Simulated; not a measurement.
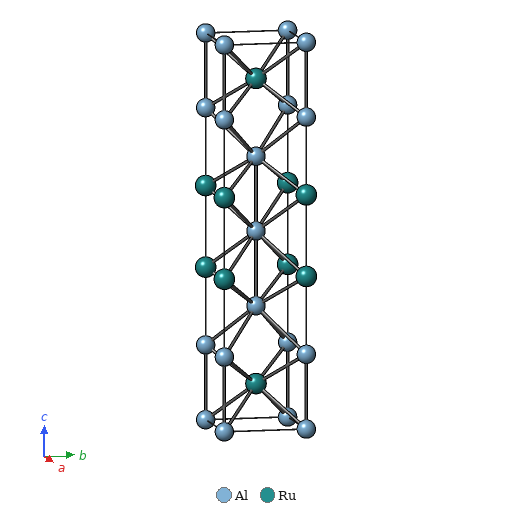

System: Al₃Ru₂, space group I4/mmm (No. 139). The picture shows the conventional cell.

The given structure:
```xyz
5
Lattice="-1.5338 1.5338 7.1354 1.5338 -1.5338 7.1354 1.5338 1.5338 -7.1354" Properties=species:S:1:pos:R:3 pbc="T T T"
Al    0.0000    0.0000    0.0000
Al    0.0000    0.0000   11.5128
Al    0.0000    0.0000    2.7581
Ru    0.0000    0.0000    8.6408
Ru    0.0000    0.0000    5.6301
```

Method: harmonic phonon frequencies at the zone centre with atoms at rest in the given cell, without the long-range term of polar modes, the three translations left out, imaginary frequencies are negative; plane waves with PAW datasets, Γ-centred k mesh. Level: LDA, no spin polarisation.

wave cutoff 420 eV; k mesh 16×16×16; occupations Fermi–Dirac; smearing width 0.15 eV; volume relative to the relaxed cell 1.02; phonon method linear response.

What does the calculation give for the zone-centre optical phonon frequencies (the three acoustic modes are left out)?

No frequency is imaginary, so the structure is stable to these displacements (zone-boundary modes weren't tested here). The highest mode lies at 392.2 cm⁻¹. The optical modes lie at 143.4 (×2), 176.1, 253.1 (×2), 258.0, 287.2 (×2), 346.9 (×2), 387.7, 392.2 cm⁻¹.

```csv
frequency (cm⁻¹)
143.4
143.4
176.1
253.1
253.1
258.0
287.2
287.2
346.9
346.9
387.7
392.2
```

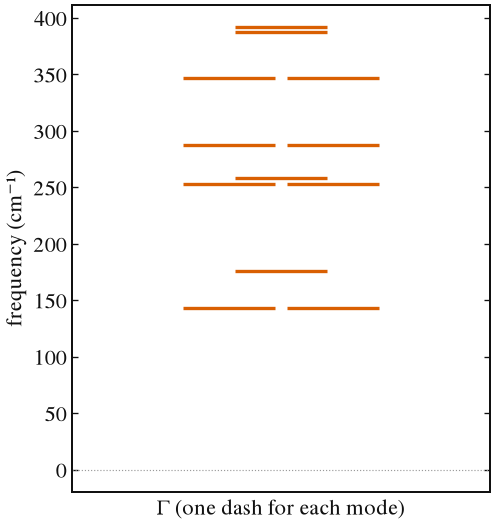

Keep in mind: metal sensitive to the k mesh.

Cost: the LDA phonon run behind this took 6.9 min of wall time on 2 threads of Intel Xeon 6975P-C (Granite Rapids), with a peak memory of 3.3 GiB. Command: `dft run input.yaml --threads 2 --pin off --max-ram 6144MiB --backend cpu --events-out ev --progress --plain --runs-dir out`. The host was shared, so the time is rough. The program was a development build.
